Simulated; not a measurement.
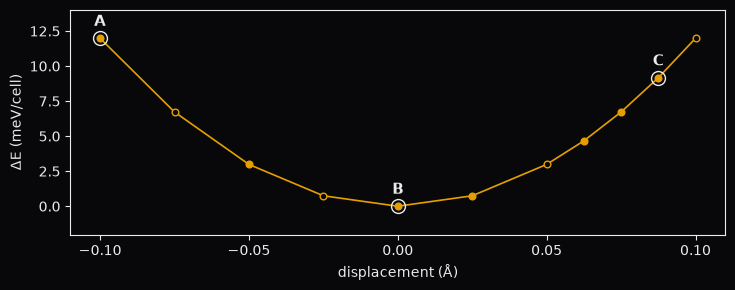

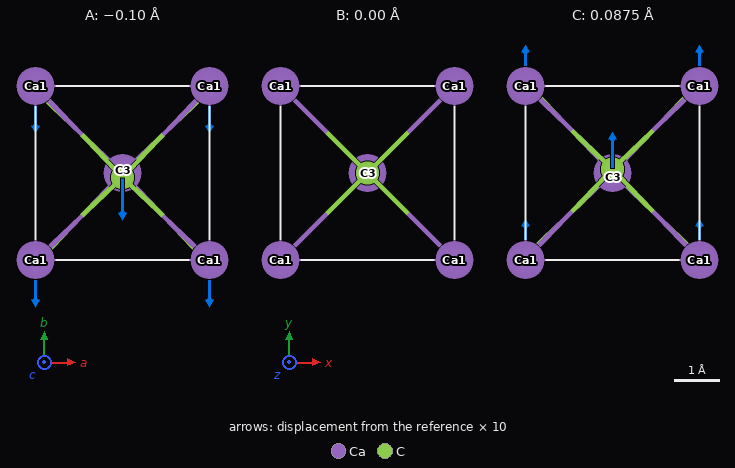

A scan of a crystal of CaC2 (I4/mmm): the whole C sublattice is shifted rigidly, along Cartesian [0 1 0], all else fixed. The lettered frames are marked on the plot. Hollow markers are points alike by symmetry, not computed again. Style: ball-and-stick. Shown: the conventional cell (2 times the calculation's cell), along the c axis. Blue arrows: displacements from the reference. Lengths and directions refer to the drawn axes.

Level of theory: DFT LDA, scalar-relativistic, plane waves, PAW. Set-up: plane-wave cutoff 420 eV; k-point mesh 10 × 10 × 10; occupations gaussian; smearing width 0.05 eV; no spin polarisation. Energies (free energies at the smearing named) are counted from the cell as listed in its source, which wasn't relaxed.

Q: Describe the profile.

A: Of the computed points the lowest is at the displacement 0.00 Å, 0.0 meV/cell. The end points stand at 12.0 meV/cell (−0.10 Å) and 12.0 meV/cell (0.10 Å). A fit over the points gives a curvature at zero of about 2.4 eV/Å² per cell. The well is symmetric. The distortion takes the space group from I4/mmm to Imm2.

Timing: 7 of the runs behind this (LDA single point; inputs of 3 atoms) took 3.3 to 9.3 s of wall time each (median 9.1 s), on one thread (processor not recorded). The program was a development build.
